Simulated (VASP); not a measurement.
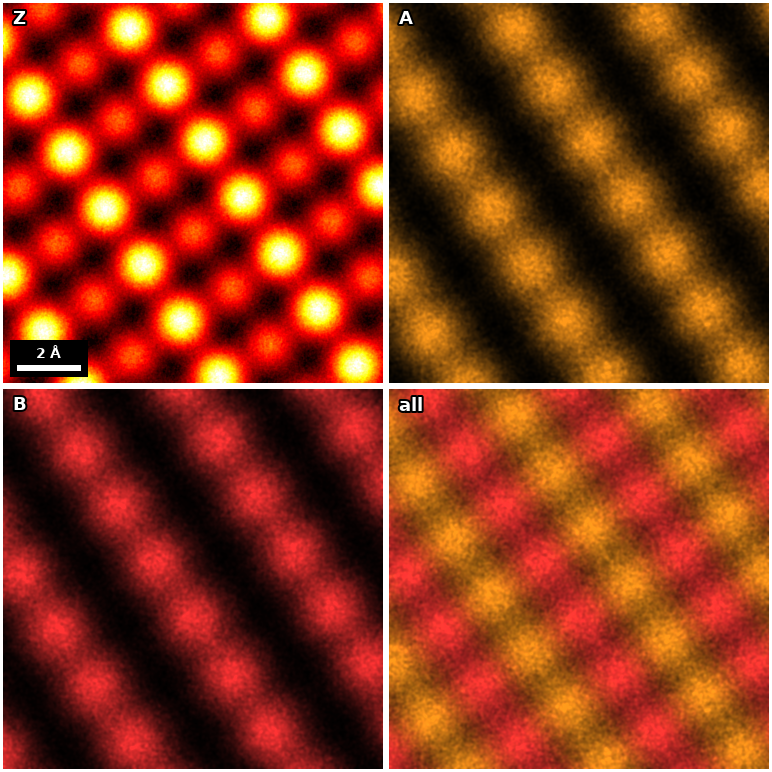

TiSi (Amm2, No. 38) along [010]. Panel Z: Simulation: incoherent imaging, intensity Z^1.7 per atom, probe width 1.27 Å, thin sample. The display is stretched by a gamma of 0.8; percentages refer to the linear signal. Shot noise was added. The other panels are simulated element maps (the number of atoms of one element along the beam, blurred by 1.7 Å, with counting noise; each on its own scale, no channelling); the last overlays them. Structure used: a cell listed in the Materials Project, as set up for an electronic-structure calculation.

```
Ti Si
1.0
     3.79895    0.00000    0.00000
     0.00000    3.61339    0.00000
     0.00000    0.00000    4.27896
Ti Si
2 2
Cartesian
  0.0000 1.8067 2.3313
  0.0000 0.0000 0.1919
  1.8995 1.8067 0.2425
  1.8995 0.0000 2.3819
```

**Which element does each lettered map show?**

A: Ti, B: Si. The projected cell (2.14 × 3.80 Å, 90°) holds 2 columns: 1 of Ti and 1 of Si. No column is shared by two of the mapped elements.

Time and hardware: the PBEsol single point behind this (2 atoms in its input) took 27 s (wall time) on one MPI rank of Intel Xeon Platinum 8488C (Sapphire Rapids). Command: `mpirun -np 1 vasp_std > vasp.out`. The host was shared with other jobs.
